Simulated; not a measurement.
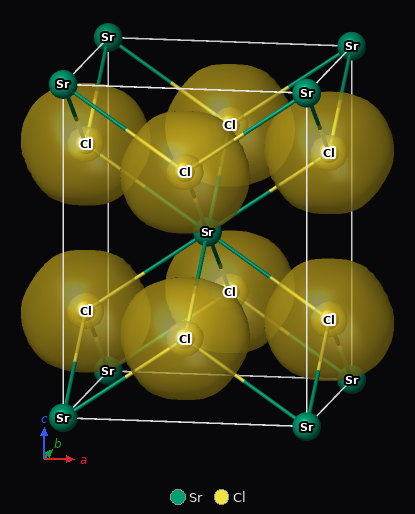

SrCl2. Isosurface of the ELF at 0.65 (yellow), seen slightly off an axis. Only the valence region is drawn (cores and ρ < 0.01 e/Å³ removed). Sticks mark near contacts.

Space group I4/mmm; changed on purpose from its base cell (strain +e along x and -e along y +0.0000, strain +e along z and -e/2 along x and y -0.0200).

These are results of DFT PBE, scalar-relativistic, plane waves, PAW, not measurements.

Core electrons are frozen (PAW), and the valence fields are smoothed inside the atomic spheres.

**What do the ELF domains correspond to?**

At this value the surface marks out four regions wrapped around Cl (the valence shell of each), counted in one cell of 6 atoms. Any copies at cell faces, edges or corners count once.

Values along some short contacts:
Sr–Cl (3.05 Å): the ELF peaks at about 0.90 in the valence shell of Cl, 0.8 Å from its nucleus, and drops to about 0.05 between the two atoms; an ionic contact with no shared pair.

The PBE single point behind this (3 atoms in its input) took 3 s of wall time on one thread of Arm Neoverse V2, with a peak memory of 0.34 GiB. The host was shared with other jobs. The program was a development build.
